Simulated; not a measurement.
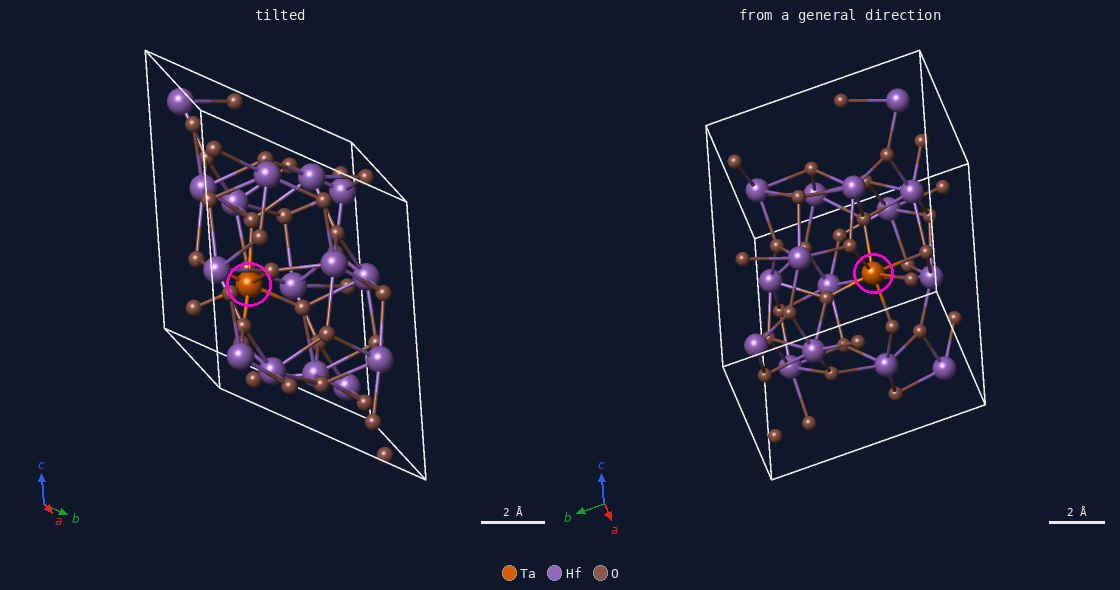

The image is a ball-and-stick drawing of a crystal, viewed slightly off an axis and from a general direction. The parallelepiped is the supercell. The host is HfO$_{2}$, in a cell of 48 sites, and the cell carries a charge of +1. A ring marks the defect's site.

What defect is present?

Tantalum on a hafnium site (a substitutional impurity). It is bonded to seven O at about 1.9 to 2.2 Å. Not all metal-metal contacts are counted.

The atoms were relaxed in the host's cell with DFT PBE, scalar-relativistic, plane waves, PAW.

Cost: the PBE relaxation behind this (48 atoms in its input) needed 2.6 min (wall time) on 4 threads of Intel Xeon 6975P-C (Granite Rapids), with a peak memory of 3.8 GiB. The machine was shared, and the program was a development build.
